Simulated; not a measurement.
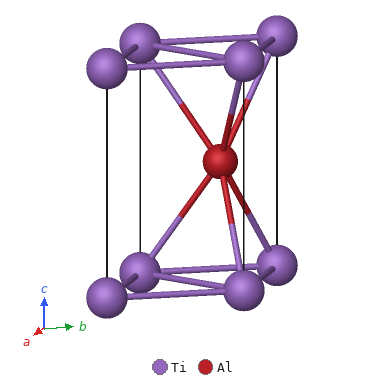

System: TiAl, space group P-6m2 (No. 187). The picture shows the cell.

The given structure:
```xyz
2
Lattice="2.8673 0.0000 0.0000 -1.4336 2.4831 0.0000 0.0000 0.0000 4.6781" Properties=species:S:1:pos:R:3 pbc="T T T"
Ti    0.0000    0.0000    0.0000
Al    0.0000    1.6554    2.3390
```

Method: one atom of a crystal moved over a plane, all else fixed, by plane-wave density functional theory with PAW datasets, free energies less that of the undisturbed cell. Level: r2SCAN, no spin polarisation.

```tsv
setting	value
wave cutoff	500 eV
k mesh	18×18×10
occupations	Gaussian
smearing width	0.15 eV
k shift	(0, 0, 0) (mesh steps)
start	as given
moved atom	1
direction 1	(1, 0, 0) (Cartesian unit vector)
direction 2	(0, 1, 0) (Cartesian unit vector)
```

Describe the result: the map of the energy change over displacement d2 and displacement d1. The grid: displacement d2 −0.2, −0.1, 0, 0.1, 0.2 Å; displacement d1 −0.2, −0.1, 0, 0.1, 0.2 Å.

At the origin the energy is lower than all eight neighbouring grid points, so a minimum lies at or close to the given structure. The energy change is least, 0.0000 eV/cell, at displacement d2 of 0 Å and displacement d1 of 0 Å, and largest, 0.0963 eV/cell, at displacement d2 of −0.2 Å and displacement d1 of −0.2 Å (and at equivalent points).

Energy change (eV/cell); rows displacement d1 (Å), columns displacement d2 (Å):
```json
{"": "-0.2", "-0.2": "0.0963", "-0.1": "0.0616", "0": "0.0418", "0.1": "0.0425", "0.2": "0.0688"}
{"": "-0.1", "-0.2": "0.0503", "-0.1": "0.0228", "0": "0.0105", "0.1": "0.0192", "0.2": "0.0538"}
{"": "0", "-0.2": "0.0348", "-0.1": "0.0096", "0": "0.0000", "0.1": "0.0114", "0.2": "0.0488"}
{"": "0.1", "-0.2": "0.0503", "-0.1": "0.0228", "0": "0.0105", "0.1": "0.0192", "0.2": "0.0538"}
{"": "0.2", "-0.2": "0.0963", "-0.1": "0.0616", "0": "0.0418", "0.1": "0.0425", "0.2": "0.0688"}
```

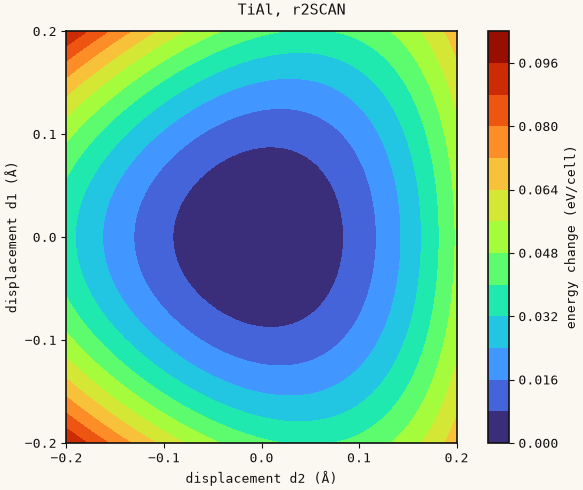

Note: reference crystal is not relaxed.

Time and hardware: 15 of the runs behind this (r2SCAN single point; inputs of 2 atoms) needed 18 to 43 s of wall time each (median 33 s), on one thread of Intel Xeon 6975P-C (Granite Rapids) or Intel Xeon at 2.5 GHz (Skylake/Cascade Lake). Launch command: `dft run input.yaml --threads 1 --pin off --max-ram 2560MiB --backend cpu --events-out ev --progress --plain --runs-dir out`. The hosts were shared, so the times are rough. The program was a development build.
